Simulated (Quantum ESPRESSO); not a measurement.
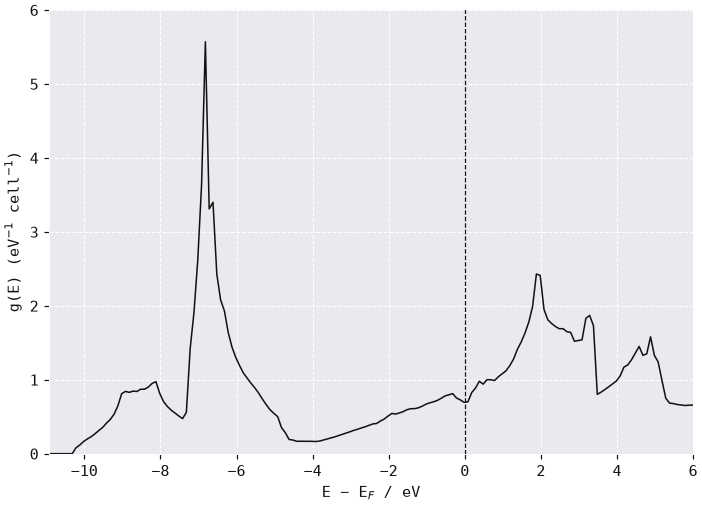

Density of states. Energies are counted from the Fermi level.

System: rocksalt TaN, space group Fm-3m, 2 atoms in the primitive cell; cubic a = 4.423 Å.

Method: PBEsol, Ta d U = 3 eV, GBRV 1.5 PBEsol, no spin polarisation, no spin-orbit coupling, 10×10×10 k mesh in the self-consistent step, 762 eV cutoff, Fermi-Dirac smearing of 0.05 eV (Quantum ESPRESSO 7.5).

What is the density of states at the Fermi level?

Answer. It is a metal. The density of states at the Fermi level is about 0.74 per eV and cell (mean within 0.25 eV), or 0.37 per atom.

The density of states was taken with the optimised tetrahedron method. U without spin polarisation on a metal has little footing. Spin-orbit coupling is left out, which matters for Ta. The k mesh is thin for a metal, so its Fermi level is uncertain. The cell is at −8 GPa in this functional. The usual form of TaN is the ε phase (P-62m).

Run time: the Quantum ESPRESSO run behind this (2 atoms in its input) needed 25 s on 2 MPI ranks of Arm Neoverse V2. The host was shared, so the time is rough.
